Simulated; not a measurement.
A series of calculations on YSe

### Relaxation

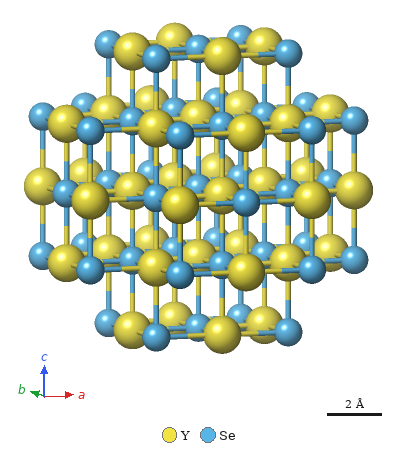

Starting structure of crystalline YSe (set up in Fm-3m). Style: ball-and-stick. Shown: the conventional cell (4 times the calculation's cell), slightly off an axis. Lengths and directions refer to the drawn axes.

Case: relaxed at 40 GPa.

Computed with DFT PBEsol, scalar-relativistic, plane waves, PAW.

Input
```yaml
crystal:
  lattice:
    - [0.0, 2.6250338982, 2.6250338982]
    - [2.6250338982, 0.0, 2.6250338982]
    - [2.6250338982, 2.6250338982, 0.0]
  atoms:
    - { symbol: "Y", position: [0.0, 0.0, 0.0] }
    - { symbol: Se, position: [0.5, 0.5, 0.5] }
basis:
  ecutwfc: 420
kpoints:
  mp_grid: { grid: [14, 14, 14] }
hamiltonian:
  xc: pbesol
scf:
  occupations: { method: gaussian, width: 0.1 }
output:
  forces: true
  stress: true
  eigenvalues: true
relax:
  adjacent_minimum: "off"
  f_tol: 0.008
  max_steps: 50
  cell: { stress_tol: 0.08, p_target: 40.0 }
```

Where does the relaxation end?

The energy rises by 0.166 eV per cell of the calculation in 2 accepted moves (4 points after the start). With the target pressure of 40 GPa, the enthalpy E + pV changes by −10.1 meV per cell of the calculation. All forces vanish by symmetry, so only the cell relaxes. Pressure: 35.48 GPa at the start and 40.01 GPa at the end. The line search rejected the trial step at point 1 of the run, counted from 0. The SCF was repeated once at an unchanged geometry on a basis and grid sized afresh for the cell, which shifted the energy by 0.1 meV per cell of the calculation at most. No atom moves by more than 0.005 Å relative to the cell. Cell: a = b = c 5.250 → 5.216 Å (−0.7 %). Volume −1.9 %. Some distances before and after: Y1–Se2 2.625 → 2.608 Å. The space group stays Fm-3m (No. 225).

### Relaxation

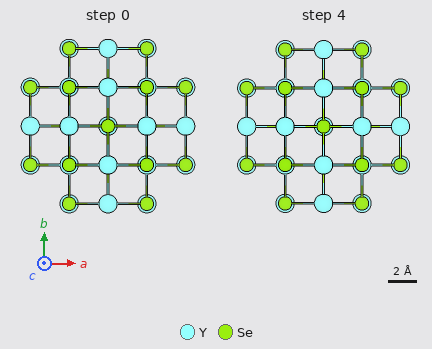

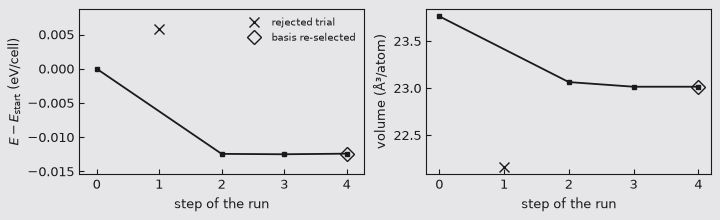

First and last geometry of a relaxation of crystalline YSe (set up in Fm-3m), with the history of the run. Style: ball-and-stick. Shown: the conventional cell (4 times the calculation's cell), along the c axis. Lengths and directions refer to the drawn axes.

The calculation used an electronic-structure code, DFT PBEsol, scalar-relativistic, plane waves, PAW. Settings: plane-wave cutoff 420 eV; k-point mesh 12 × 12 × 12; occupations gaussian; smearing width 0.1 eV; no spin polarisation; cell and atoms relaxed; force threshold 0.005 eV/Å; at most 80 steps.

Question: What do the curves and the structures tell?

Answer: It converged. Over 2 accepted moves (4 points after the start) the energy falls by 12.4 meV per cell of the calculation. All forces vanish by symmetry, so only the cell relaxes. Pressure: −2.59 GPa at the start and 0.01 GPa at the end. The line search rejected the trial step at point 1 of the run, counted from 0. At 1 point the geometry stayed and the basis and grid were re-selected for the new cell (energy shift of 0.1 meV per cell of the calculation at most each time). No atom moves by more than 0.005 Å relative to the cell. The drawn cell changes as follows: a = b = c 5.750 → 5.689 Å (−1.1 %); the volume changes by −3.2 %. Among the contacts that change: Se–Y 2.875 → 2.844 Å. The space group stays Fm-3m (No. 225).

| step | E − E(0), meV/atom | pressure, GPa | volume, Å³/atom | note |
| --- | --- | --- | --- | --- |
| 0 | 0.00 | -2.59 | 23.764 |  |
| 1 | 2.92 | 3.58 | 22.164 | rejected |
| 2 | -6.22 | -0.18 | 23.065 |  |
| 3 | -6.24 | 0.01 | 23.015 |  |
| 4 | -6.20 | 0.01 | 23.015 | same geometry, new basis |

### A change

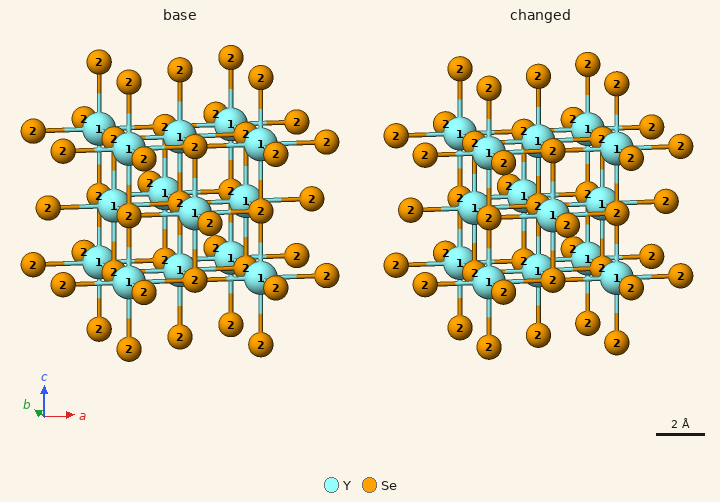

Left: solid YSe (set up in Fm-3m). Right: the same structure after one change, at the same scale. Style: ball-and-stick. Shown: the conventional cell (4 times the calculation's cell), slightly off an axis. Lengths and directions refer to the drawn axes.

The calculation used DFT PBEsol, scalar-relativistic, plane waves, PAW. (plane-wave cutoff 420 eV; k-point mesh 12 × 12 × 12; occupations gaussian; smearing width 0.1 eV; no spin polarisation)

The crystal is put under a hydrostatic pressure of 10 GPa. Cell and atoms are relaxed at that pressure.

**And its effect?**

The drawn cell changes as follows: a = b = c 5.689 → 5.515 Å (−3.1 %); the volume changes by −8.9 %. The atoms keep their places relative to the cell (all moves are under 0.005 Å). Among the bonded contacts that change: Se–Y 2.844 → 2.757 Å. The space group stays Fm-3m (No. 225). It costs 58.8 meV per atom. The pressure goes from 0.0 to 10.0 GPa.

Timing: 3 of the runs behind this (inputs of 2 atoms) took 8.1 to 20 s of wall time each, on one thread of Arm Neoverse V1 (where recorded). For example: PBEsol cell relaxation, 20 s. Launch command of the longest: `dft run input.yaml --threads 1 --pin off --max-ram 2560MiB --backend cpu --events-out ev --progress --plain --runs-dir out`. Some hosts were shared, so the times are rough. The program was a development build.
